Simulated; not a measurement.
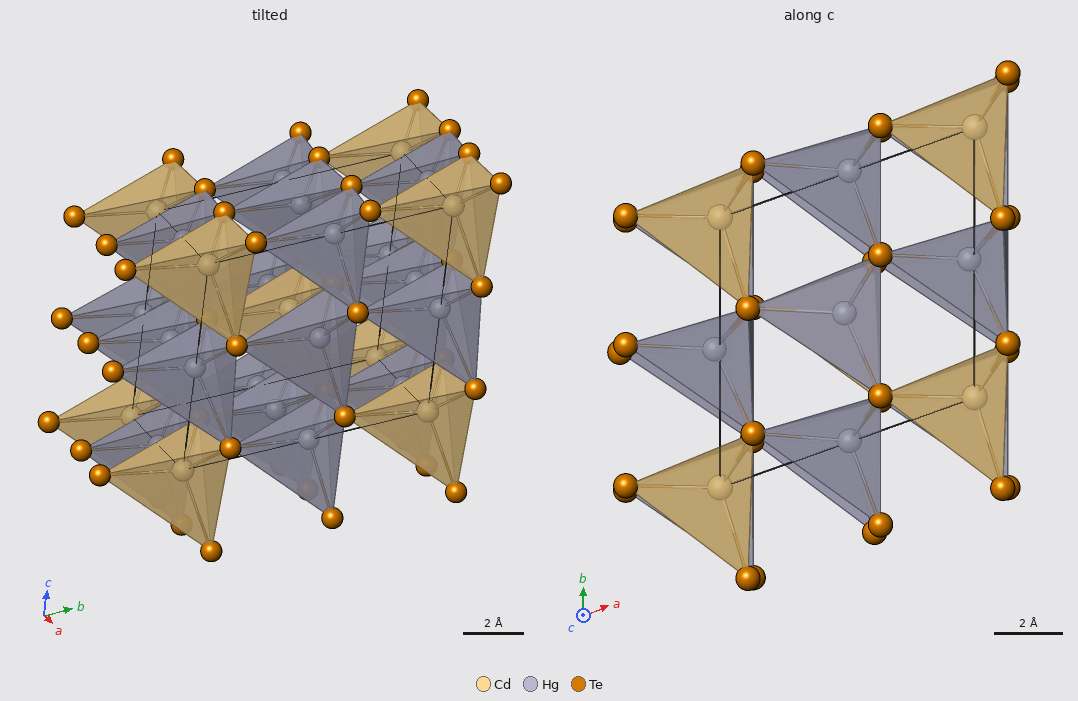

An orthographic polyhedral view of the structure, slightly off an axis and along the c axis. The parallelepiped is the unit cell. Some neighbours outside the box are added.

Bond cut-offs: Cd–Te up to 3.57 Å, Hg–Te up to 3.41 Å (cut-off distances).

The composition is CdHg₃Te₄.

Question: Which atoms are bonded to Hg?

Answer: Each Hg has four Te in a distorted tetrahedral arrangement at about 2.6 to 3.0 Å.

Question: Which atoms are bonded to Te?

Answer: Three Hg and one Cd in a distorted tetrahedral arrangement (about 2.6 to 3.0 Å to Hg, 2.7 to 3.1 Å to Cd).

Question: Does the bonding give isolated units, chains, sheets or a framework?

Answer: The bonds build a three-dimensional framework.

Question: Name the polyhedra and say how they connect.

Answer: The polyhedra are CdTe4 tetrahedra and HgTe4 tetrahedra; they share corners.

Its origin is a structure listed in the Materials Project. The cell is a frame of a molecular-dynamics run on it. An electronic-structure calculation with the program was run on it.

At this level of theory the cell isn't at rest (forces up to 1.8 eV/Å), so its distances can differ from those at equilibrium, the more so the softer the solid.
